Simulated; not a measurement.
# TiAl3 (I4/mmm): equation of state

How stiff is TiAl3 in PBE, and what volume does it want? The cell is scaled to several volumes.

Program: an electronic-structure code. These are calculated values, not measurements. Logs are shortened: lines on timing, memory, paths and dates and some standing lists are left out, and cuts for length are marked.

## (1) The structure

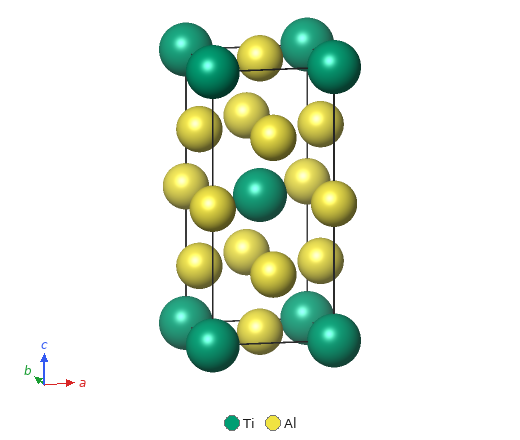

The structure, seen slightly off an axis (titanium teal, aluminium yellow).

The cell comes from a database or a generator and needn't be the stable form of this composition.

## (2) Single point, PBE, 14.70 Å³/atom (volume scaled by 0.94)

Contents of input.yaml:

```yaml
crystal:
  lattice:
    - [-1.8720936454, 1.8720936454, 4.1932836873]
    - [1.8720936454, -1.8720936454, 4.1932836873]
    - [1.8720936454, 1.8720936454, -4.1932836873]
  atoms:
    - { symbol: Ti, position: [0.0, 0.0, 0.0] }
    - { symbol: Al, position: [0.25, 0.75, 0.5] }
    - { symbol: Al, position: [0.75, 0.25, 0.5] }
    - { symbol: Al, position: [0.5, 0.5, 0.0] }
hamiltonian:
  xc: pbe
  pseudopotentials: { kind: paw }
kpoints:
  mp_grid: { grid: [10, 10, 10] }
scf:
  occupations: { method: fermi_dirac, width: 0.05 }
output:
  forces: true
  stress: true
  eigenvalues: true
```

Potentials or basis: built-in PAW.

Started as:

```sh
$ dft run input.yaml --threads 2 --pin off --max-ram 5120MiB --backend cpu --events-out ev --progress --plain --runs-dir out
```

Standard output:

```text
Warning: RAYON_NUM_THREADS=2 ignored (pool sized by the plan → 2); use --threads N
Engine: dft, x86_64-unknown-linux-gnu
Pseudopotentials: kind: paw
Pseudopotential: Ti, paw, valence charge 12, recommended cutoff 420 eV (normal), Ti.paw
Pseudopotential: Al, paw, valence charge 3, recommended cutoff 420 eV (normal), Al.paw
Functional definition: PBE
  parameter kappa = 0.804
  parameter beta = 0.06672455060314922
  exchange = pbe_x(kappa = kappa, mu = beta*pi^2/3)
  correlation = pbe_c(beta = beta)
Crystal: 4 atoms, lattice volume = 58.785 Å³
Basis set: ecut = 420 eV, 1163 PW (Γ), exchange–correlation on 72×72×72 points (8 copies of the dense FFT grid, shifted against one another)
Bands: 15, of which v1, the nominal top of the filled ones, is band 11 counted from 1 (10 counted from 0)
Symmetry: 16 space group operations
Space group: I4/mmm (ITA 139), of the structure as read, at distance tolerance 3.9e-5 Å
k-points: 102 of 1000
Non-local potential: Ti, projectors of the file, l = 0: 3, l = 1: 2, l = 2: 3, l = 3: 1
Non-local potential: Al, projectors of the file, l = 0: 2, l = 1: 2, l = 2: 1
PAW form: soft (Blöchl's): semilocal exchange-correlation on the pseudo side does not see the compensation charge
PAW one-centre angular grid: Ti, 590 points (default); XC on 64 Gauss nodes
PAW one-centre angular grid: Al, 110 points (default); XC on 64 Gauss nodes
Initial density: superposition of atomic densities (neutral atoms: chi_scale 0, normalization atom), corrected by the library's trained network
Initial wavefunctions: pseudopotential atomic-orbital guess
Functional: x = pbe(κ = 0.804, μ = 0.2195149727645171), c = pbe(β = 0.06672455060314922)
SCF iter   1: F=—  HF=-4113.624914 eV  |F-HF|=—  |Δ(HF+E_count)|=         —  Δρ=3.11e-3  dr2=7.64e-3  ethr=1.77e-3  ⟨swp⟩=5.7  Hψ=9024  notcnv=0
preconditioner: auto → Kerker (q_TF=auto, 2.298 Å⁻¹)  [metal: Δε(μ)=0.015 eV  Ē_g=5.823 eV  σ=0.050 eV  W_gap=0.08  n_scr=10 (ndim 8)  ℏωp=17.5 eV  f_vac=0.000  D(μ)=1.54/eV (n_scr^D=10)]
SCF iter   2: F=—  HF=-4113.623778 eV  |F-HF|=—  |Δ(HF+E_count)|=   1.14e-3  Δρ=1.54e-3  dr2=1.85e-3  ethr=3.64e-5  ⟨swp⟩=1.6  Hψ=2435  notcnv=0
SCF iter   3: F=—  HF=-4113.623518 eV  |F-HF|=—  |Δ(HF+E_count)|=   2.59e-4  Δρ=2.76e-4  dr2=5.20e-5  ethr=8.82e-6  ⟨swp⟩=2.0  Hψ=1852  notcnv=0
SCF iter   4: F=—  HF=-4113.623516 eV  |F-HF|=—  |Δ(HF+E_count)|=   1.98e-6  Δρ=3.82e-5  dr2=1.11e-6  ethr=2.48e-7  ⟨swp⟩=2.5  Hψ=2127  notcnv=0
iter 5 did not close the SCF: its close was put off for the readings that it lacked (scf_convergence_deferred on its scf_iter line)
SCF iter   5: F=-4113.623516 eV  HF=-4113.623516 eV  |F-HF|=2.18e-9  |Δ(HF+E_count)|=   2.18e-7  Δρ=8.01e-6  dr2=2.68e-8  ethr=5.28e-9  ⟨swp⟩=2.3  Hψ=2113  notcnv=0
SCF iter   6: F=-4113.623516 eV  HF=-4113.623516 eV  |F-HF|=6.55e-11  |Δ(HF+E_count)|=  4.62e-10  Δρ=1.45e-6  dr2=8.01e-10  ethr=1.28e-10  ⟨swp⟩=2.0  Hψ=4542  notcnv=0
SCF 1 converged in 6 iterations: F = -4113.623516 eV  dr2 = 8.01e-10
SCF converged after 6 iterations
Free energy (F): -4113.623516 eV
Harris-Foulkes:  -4113.623516 eV  (|F-HF|=6.55e-11)
Internal energy: -4113.610758 eV  (E = F + TS)
E sigma→0 (E₀):  -4113.617137 eV
Entropy (-TS):   -0.012758 eV (-3.190 meV/atom)
Fermi energy:    10.434238 eV
--- Per-component energies (eV) ---
  E_band       = -134.572472
  E_kinetic    = 349.138978
  E_local      = -1157.622008  (includes V_loc(G=0)·N_el)
  E_nonlocal   = 41.152023
  E_hartree    = 515.139578
  E_xc         = -220.264912
  E_vxc        = -213.546216  (∫ρ·V_xc dr)
  E_paw        = -2451.477846  (= ΣΔE_a)
  E_vpaw       = -183.974511  (= ΣTr[D̂ρ^β])
  E_aug_tail   = 0.000115  (compensation charges beyond the density's cutoff)
  E_ewald      = -1189.676685
  E_smearing   = -0.012758  (= −TS)
  E_closure    = -0.000000  (closes the sum)
  Σ components = -4113.623516   (vs F -4113.623516, Δ=0.00e0)
--- Forces (eV/Å), atoms counted from 1 ---
  atom   1  Ti     0.00000000     0.00000000     0.00000000
  atom   2  Al    -0.00000000    -0.00000000     0.00000000
  atom   3  Al     0.00000000     0.00000000     0.00000000
  atom   4  Al     0.00000000     0.00000000     0.00000000
  max |Σ_I F_I| component: 6.94e-18 eV/Å
--- Stress (GPa, compression-positive) ---
       10.253456       0.000000      -0.000000
        0.000000      10.253456      -0.000000
       -0.000000      -0.000000       9.767142
  P = ⅓ Tr σ = 10.0914 GPa (100.914 kbar)
--- Band table (eV; the first three rows and the last of 102) ---
  k-point 0: bands = ["-45.8003", "-22.1410", "-22.1410", "-22.0653", "-0.0124", "7.5158", "7.7223", "8.8968", "9.1437", "9.1437", "11.3283", "12.3173", "12.3173", "12.6791", "13.3213"]
  k-point 1: bands = ["-45.7999", "-22.1446", "-22.1440", "-22.0648", "0.2064", "7.5665", "7.6991", "8.5790", "8.6957", "9.1701", "10.4739", "12.4727", "12.5347", "12.5689", "13.7473"]
  k-point 2: bands = ["-45.7990", "-22.1535", "-22.1518", "-22.0635", "0.8507", "7.2194", "7.5697", "8.1337", "8.3000", "9.1353", "9.1934", "12.4654", "12.7297", "12.8195", "13.9735"]
  k-point 101: bands = ["-45.8002", "-22.1413", "-22.1413", "-22.0697", "1.6874", "2.6152", "8.3261", "9.5366", "9.5366", "10.1689", "11.1729", "11.1729", "11.4654", "13.6262", "15.7683"]
```

Run time: 3.5 s. Hardware: 2 threads of Intel Xeon at 2.70GHz, shared host; peak memory 0.42 GiB.

Results:

```yaml
Free_energy: -4113.6235 eV
Pressure: 10.1 GPa
Band_gap_on_the_k_mesh: none (metal or under the smearing width)
```

## (3) Single point, PBE, 15.01 Å³/atom (volume scaled by 0.96)

Changes to input.yaml since step 2:

```diff
@@ -2,5 +2,5 @@
   lattice:
-    - [-1.8720936454, 1.8720936454, 4.1932836873]
-    - [1.8720936454, -1.8720936454, 4.1932836873]
-    - [1.8720936454, 1.8720936454, -4.1932836873]
+    - [-1.8852778379, 1.8852778379, 4.2228148271]
+    - [1.8852778379, -1.8852778379, 4.2228148271]
+    - [1.8852778379, 1.8852778379, -4.2228148271]
   atoms:
```

Potentials or basis: built-in PAW.

Started as:

```sh
$ dft run input.yaml --threads 2 --pin off --max-ram 5120MiB --backend cpu --events-out ev --progress --plain --runs-dir out
```

Run time: 2.8 s. Hardware: 2 threads of Intel Xeon at 2.70GHz, shared host; peak memory 0.42 GiB.

Results (log left out):

```yaml
Free_energy: -4113.6906 eV
Pressure: 7.2 GPa
Band_gap_on_the_k_mesh: none (metal or under the smearing width)
```

## (4) Single point, PBE, 15.32 Å³/atom (volume scaled by 0.98)

Changes to input.yaml since step 3:

```diff
@@ -2,5 +2,5 @@
   lattice:
-    - [-1.8852778379, 1.8852778379, 4.2228148271]
-    - [1.8852778379, -1.8852778379, 4.2228148271]
-    - [1.8852778379, 1.8852778379, -4.2228148271]
+    - [-1.8982801649, 1.8982801649, 4.2519386083]
+    - [1.8982801649, -1.8982801649, 4.2519386083]
+    - [1.8982801649, 1.8982801649, -4.2519386083]
   atoms:
@@ -21 +21,5 @@
   eigenvalues: true
+  write_density: true
+  write_potential: true
+  elf: true
+  volumetric_format: npy
```

Potentials or basis: built-in PAW.

Started as:

```sh
$ dft run input.yaml --threads 2 --pin off --max-ram 5120MiB --backend cpu --events-out ev --progress --plain --runs-dir out
```

Standard output:

```text
Warning: RAYON_NUM_THREADS=2 ignored (pool sized by the plan → 2); use --threads N
[... 9 set-up lines as earlier in the session ...]
Crystal: 4 atoms, lattice volume = 61.287 Å³
Basis set: ecut = 420 eV, 1203 PW (Γ), exchange–correlation on 72×72×72 points (8 copies of the dense FFT grid, shifted against one another)
Bands: 15, of which v1, the nominal top of the filled ones, is band 11 counted from 1 (10 counted from 0)
[... 2 set-up lines as earlier in the session ...]
k-points: 102 of 1000
[... 8 set-up lines as earlier in the session ...]
[... 9 lines left out ...]
SCF converged after 6 iterations
Free energy (F): -4113.735982 eV
Harris-Foulkes:  -4113.735982 eV  (|F-HF|=3.86e-10)
Internal energy: -4113.722775 eV  (E = F + TS)
E sigma→0 (E₀):  -4113.729378 eV
Entropy (-TS):   -0.013207 eV (-3.302 meV/atom)
Fermi energy:    9.937947 eV
--- Per-component energies (eV) ---
  E_band       = -145.032618
  E_kinetic    = 345.920644
  E_local      = -1177.719995  (includes V_loc(G=0)·N_el)
  E_nonlocal   = 40.603596
  E_hartree    = 520.754703
  E_xc         = -219.004512
  E_vxc        = -211.896116  (∫ρ·V_xc dr)
  E_paw        = -2451.012069  (= ΣΔE_a)
  E_vpaw       = -183.449603  (= ΣTr[D̂ρ^β])
  E_aug_tail   = 0.000113  (compensation charges beyond the density's cutoff)
  E_ewald      = -1173.265255
  E_smearing   = -0.013207  (= −TS)
  E_closure    = 0.000000  (closes the sum)
  Σ components = -4113.735982   (vs F -4113.735982, Δ=0.00e0)
--- Forces (eV/Å), atoms counted from 1 ---
  atom   1  Ti    -0.00000000    -0.00000000    -0.00000000
  atom   2  Al    -0.00000000     0.00000000    -0.00000000
  atom   3  Al     0.00000000    -0.00000000     0.00000000
  atom   4  Al     0.00000000    -0.00000000     0.00000000
  max |Σ_I F_I| component: 6.94e-18 eV/Å
--- Stress (GPa, compression-positive) ---
        4.585126       0.000000       0.000000
        0.000000       4.585126      -0.000000
        0.000000      -0.000000       4.334768
  P = ⅓ Tr σ = 4.5017 GPa (45.017 kbar)
--- Band table (eV; the first three rows and the last of 102) ---
  k-point 0: bands = ["-46.4218", "-22.7493", "-22.7493", "-22.6740", "-0.2880", "7.0585", "7.2830", "8.4885", "8.6903", "8.6903", "10.7958", "11.7288", "11.7288", "12.1753", "12.5468"]
  k-point 1: bands = ["-46.4215", "-22.7523", "-22.7518", "-22.6735", "-0.0759", "7.1496", "7.2352", "8.1161", "8.2786", "8.6933", "9.9616", "11.9357", "11.9387", "11.9652", "12.9972"]
  k-point 2: bands = ["-46.4208", "-22.7597", "-22.7583", "-22.6724", "0.5492", "6.8299", "7.1107", "7.6437", "7.8671", "8.6726", "8.6976", "11.8972", "12.1157", "12.2040", "13.2502"]
  k-point 101: bands = ["-46.4217", "-22.7496", "-22.7496", "-22.6774", "1.3611", "2.2674", "7.9018", "9.0242", "9.0242", "9.6952", "10.6599", "10.6599", "10.9214", "13.0545", "14.8978"]
```

v_z.tsv:

```text
# z_ang	v_es[eV]	v_tot[eV]
# format = dft-planar-average/11
# xc	pbe
# density_cutoff_ev	1680
# datasets	Ti=:simpson_from_first_knot:soft	Al=:simpson_from_first_knot:soft
# lattice	-1.898280165	1.898280165	4.251938608
# lattice	1.898280165	-1.898280165	4.251938608
# lattice	1.898280165	1.898280165	-4.251938608
# sites	4
# site	22	0.000000000	0.000000000	0.000000000
# site	13	1.898280165	0.000000000	2.125969304
# site	13	0.000000000	1.898280165	2.125969304
# site	13	0.000000000	0.000000000	4.251938608
0.000000	3.894204e0	-7.348392e0
0.139681	3.892315e0	-7.337208e0
0.279362	3.887209e0	-7.297934e0
0.419043	3.879263e0	-7.224608e0
0.558723	3.865366e0	-7.125831e0
0.698404	3.841907e0	-7.013145e0
[... 28 lines left out ...]
4.749149	3.887209e0	-7.297934e0
4.888830	3.892315e0	-7.337208e0
```

It took 3.6 s on 2 threads of Intel Xeon at 2.70GHz, shared host; peak memory 0.43 GiB.

Results:

```yaml
Free_energy: -4113.7360 eV
Pressure: 4.5 GPa
Band_gap_on_the_k_mesh: none (metal or under the smearing width)
```

## (5) Single point, PBE, 15.63 Å³/atom

Changes to input.yaml since step 4:

```diff
@@ -2,5 +2,5 @@
   lattice:
-    - [-1.8982801649, 1.8982801649, 4.2519386083]
-    - [1.8982801649, -1.8982801649, 4.2519386083]
-    - [1.8982801649, 1.8982801649, -4.2519386083]
+    - [-1.9111067713, 1.9111067713, 4.2806687947]
+    - [1.9111067713, -1.9111067713, 4.2806687947]
+    - [1.9111067713, 1.9111067713, -4.2806687947]
   atoms:
@@ -21,5 +21 @@
   eigenvalues: true
-  write_density: true
-  write_potential: true
-  elf: true
-  volumetric_format: npy
```

Started as:

```sh
$ dft run input.yaml --threads 2 --pin off --max-ram 5120MiB --backend cpu --events-out ev --progress --plain --runs-dir out
```

Run time: 3.5 s. Hardware: 2 threads of Intel Xeon at 2.70GHz, shared host; peak memory 0.43 GiB.

Results (log left out):

- Free energy: -4113.7616 eV
- Pressure: 2.1 GPa
- Band gap on the k mesh: none (metal or under the smearing width)

## (6) Single point, PBE, 15.95 Å³/atom (volume scaled by 1.02)

Changes to input.yaml since step 5:

```diff
@@ -2,5 +2,5 @@
   lattice:
-    - [-1.9111067713, 1.9111067713, 4.2806687947]
-    - [1.9111067713, -1.9111067713, 4.2806687947]
-    - [1.9111067713, 1.9111067713, -4.2806687947]
+    - [-1.9237634764, 1.9237634764, 4.3090184209]
+    - [1.9237634764, -1.9237634764, 4.3090184209]
+    - [1.9237634764, 1.9237634764, -4.3090184209]
   atoms:
```

Potentials or basis: built-in PAW.

Started as:

```sh
$ dft run input.yaml --threads 2 --pin off --max-ram 5120MiB --backend cpu --events-out ev --progress --plain --runs-dir out
```

Wall time 4.4 s (2 threads of Intel Xeon at 2.70GHz, shared host); peak memory 0.43 GiB.

It converged, with:

```
Free energy            : -4113.7693 eV
Pressure               : -0.1 GPa
Band gap on the k mesh : none (metal or under the smearing width)
```

## (7) Single point, PBE, 16.26 Å³/atom (volume scaled by 1.04)

Changes to input.yaml since step 6:

```diff
@@ -2,5 +2,5 @@
   lattice:
-    - [-1.9237634764, 1.9237634764, 4.3090184209]
-    - [1.9237634764, -1.9237634764, 4.3090184209]
-    - [1.9237634764, 1.9237634764, -4.3090184209]
+    - [-1.936255797, 1.936255797, 4.336999844]
+    - [1.936255797, -1.936255797, 4.336999844]
+    - [1.936255797, 1.936255797, -4.336999844]
   atoms:
```

Started as:

```sh
$ dft run input.yaml --threads 2 --pin off --max-ram 5120MiB --backend cpu --events-out ev --progress --plain --runs-dir out
```

It took 4.4 s on 2 threads of Intel Xeon at 2.70GHz, shared host; peak memory 0.43 GiB.

The run converged. Its results:

| Item | Value |
| --- | --- |
| Free energy | -4113.7609 eV |
| Pressure | -2.0 GPa |
| Band gap on the k mesh | none (metal or under the smearing width) |

## (8) Single point, PBE, 16.57 Å³/atom (volume scaled by 1.06)

Changes to input.yaml since step 7:

```diff
@@ -2,5 +2,5 @@
   lattice:
-    - [-1.936255797, 1.936255797, 4.336999844]
-    - [1.936255797, -1.936255797, 4.336999844]
-    - [1.936255797, 1.936255797, -4.336999844]
+    - [-1.948588969, 1.948588969, 4.3646247916]
+    - [1.948588969, -1.948588969, 4.3646247916]
+    - [1.948588969, 1.948588969, -4.3646247916]
   atoms:
```

Started as:

```sh
$ dft run input.yaml --threads 2 --pin off --max-ram 5120MiB --backend cpu --events-out ev --progress --plain --runs-dir out
```

Run time: 3.4 s. Hardware: 2 threads of Intel Xeon at 2.70GHz, shared host; peak memory 0.43 GiB.

It converged, with:

```yaml
Free_energy: -4113.7379 eV
Pressure: -3.8 GPa
Band_gap_on_the_k_mesh: none (metal or under the smearing width)
```

## (9) Equation of state, PBE

Potentials or basis: built-in PAW.

No new run: the results of the series are fitted here.

What came out:

- Equilibrium volume: 15.94 Å³/atom
- Bulk modulus at fixed shape and positions: 106 GPa
- Pressure derivative of the bulk modulus: 4.1

Energy against volume, from the lowest point:
```tsv
volume (Å³/atom)	energy (meV/atom)
14.696	36.46
15.009	19.68
15.322	8.34
15.634	1.94
15.947	0.00
16.260	2.10
16.572	7.86
```

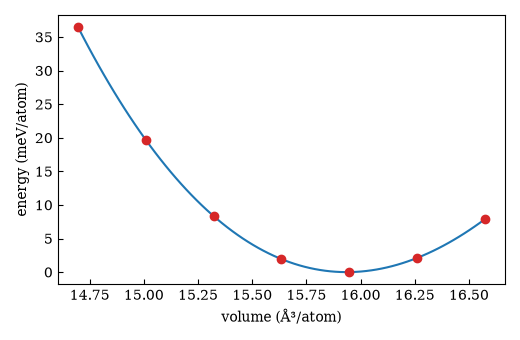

The points and the Birch-Murnaghan fit.

Caveat: the cell was scaled at fixed shape and fractional positions, which overstates the stiffness of a crystal with free parameters, most of all of layers and chains.
